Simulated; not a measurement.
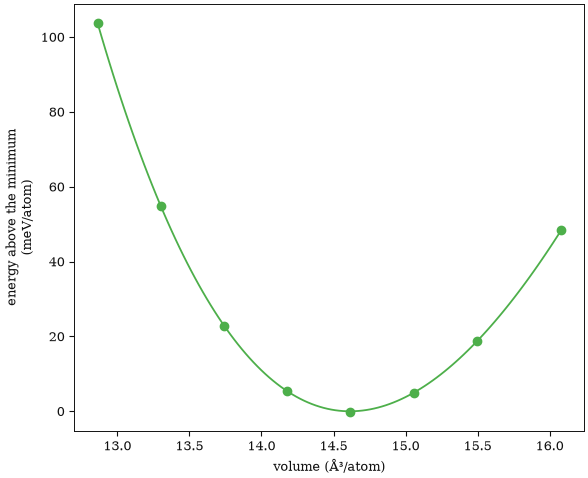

The plot gives the computed energy above the minimum against volume.

Computed with an electronic-structure code: third-order Birch-Murnaghan fit to density functional energies at scaled volumes of the given relaxed cell, shape and atoms relaxed at each volume; energies count from the fitted minimum; plane waves with PAW datasets, Γ-centred k mesh. Level: PBE, no spin polarisation.

> For which of these solids was it computed?
A. TaN, P-6m2 (No. 187)
B. TiSi, Cmmm (No. 65)
C. Sc₂Al, P6_3/mmc (No. 194)

B, TiSi: energy above the minimum from −0.1 meV/atom to 103.7 meV/atom, V0 14.61 Å³/atom, B0 126 GPa. The others give: Sc₂Al, energy above the minimum from 0.0 meV/atom to 81.6 meV/atom, V0 21.33 Å³/atom, B0 70.1 GPa; TaN, energy above the minimum from 0.0 meV/atom to 207.1 meV/atom, V0 10.92 Å³/atom, B0 336 GPa.

For TiSi, limits of the calculation: structure snapped to symmetry.

Cost: 24 of the runs behind this (inputs of 2 to 8 atoms) took 23 s to 8.4 min of wall time each (median 66 s), on 1 to 2 threads of various AMD EPYC, Arm Neoverse and Intel Xeon processors. The hosts were shared with other jobs. The program was a development build.
